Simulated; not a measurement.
## Electronic structure of GeSe (slab) in real space

Input

```
crystal:
  lattice:
    - [3.962857228, 0.0, 0.0]
    - [0.0, 4.2334887882, 0.0]
    - [0.0, 0.0, 22.7020386068]
  atoms:
    - { symbol: Ge, position: [0.75, 0.5989648957, 0.2021365151] }
    - { symbol: Se, position: [0.25, 0.0174857412, 0.198220084] }
    - { symbol: Se, position: [0.75, 0.5174857412, 0.3127921429] }
    - { symbol: Ge, position: [0.25, 0.0989648957, 0.3088757118] }
    - { symbol: Ge, position: [1.25, 1.4739648957, 0.480130021] }
    - { symbol: Se, position: [0.75, 0.8924857412, 0.4762135899] }
    - { symbol: Se, position: [1.25, 1.3924857412, 0.5907856488] }
    - { symbol: Ge, position: [0.75, 0.9739648957, 0.5868692177] }
basis:
  ecutwfc: 420
kpoints:
  mp_grid: { grid: [7, 6, 1] }
hamiltonian:
  xc: pbe
  pseudopotentials: { kind: paw, paw: { folder: soft_1 } }
  dispersion: d3bj
scf:
  occupations: { method: gaussian, width: 0.05 }
output:
  forces: true
  eigenvalues: true
  write_density: true
  write_potential: true
  elf: true
  volumetric_format: npy
efield:
  axis: 3
  dipole_correction: true
  ramp_width: 0.04
```

Command:

```sh
dft run input.yaml --threads 2 --pin off --max-ram 6144MiB --backend cpu --events-out ev --progress --plain --runs-dir out
```

A point of a scan over the structure, not its minimum; PAW files of the earlier set (soft_1).

Method: DFT PBE+D3(BJ), scalar-relativistic, plane waves, PAW.

Core electrons are frozen (PAW), and the valence fields are smoothed inside the atomic spheres.

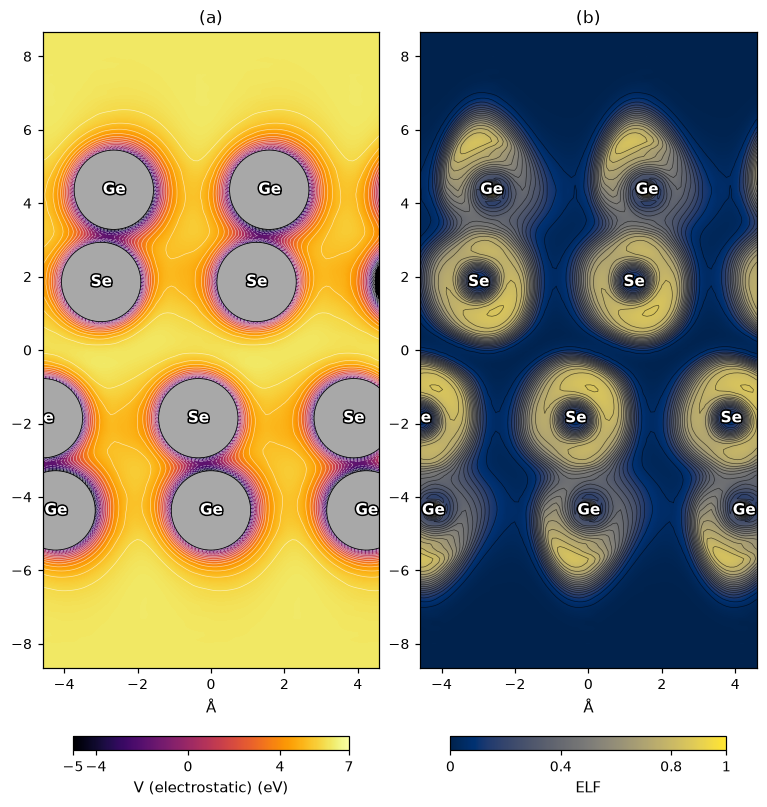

Figure 1. (a) electrostatic potential energy of an electron; (b) ELF on the (100) plane of the calculation cell, a cut from vacuum to vacuum. Grey discs cover the atomic cores in the potential map.

**Describe what can be read from this map.**

- The section cuts through Ge and Se sites.
- Ge–Se (2.54 Å): the ELF is about 0.70 at the midpoint.
- The ELF also peaks beside Ge and Se, away from the bonds: lone-pair regions.
- The features right at Ge lie inside the PAW spheres, where the map follows smoothed inner orbitals and isn't to be read closely.
- Outside the cores the potential energy rises away from the atoms and is highest in the vacuum; its zero is arbitrary.

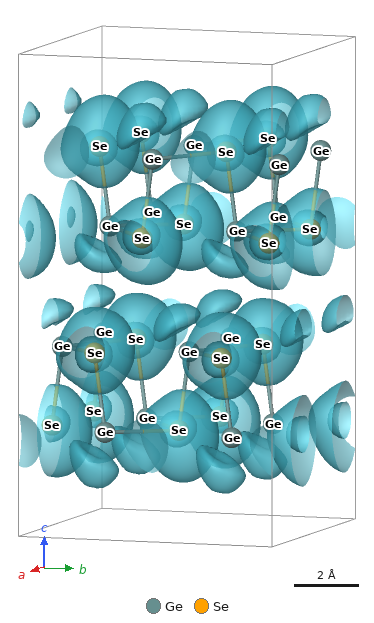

Figure 2. Isosurface of the ELF at 0.65 (cyan), seen slightly off an axis. Only the valence region is drawn (cores and ρ < 0.01 e/Å³ removed). Sticks mark near contacts.

**What do the ELF domains correspond to?**

The ELF exceeds this value in four regions on Se in which the atom's valence shell and bonds are merged and four lobes on Ge, pointing away from the bonds (lone pairs), counted in one cell of 8 atoms. Counts are for one cell; the picture repeats the cell along the surface. Along the contacts the grid gives the following. Ge–Se (2.66 Å): the ELF is about 0.60 at the midpoint.

**Does the calculation make it a metal, or give it a gap?**

It is gapped, with a Kohn–Sham gap of 1.2 eV at the computed k-points (the band edges may lie off the mesh, which would make the gap smaller).

Cost: the PBE+D3(BJ) single point behind this (8 atoms in its input) needed 29 s of wall time on 2 threads of Arm Neoverse V2, with a peak memory of 0.76 GiB. The host was shared with other jobs. The program was a development build.
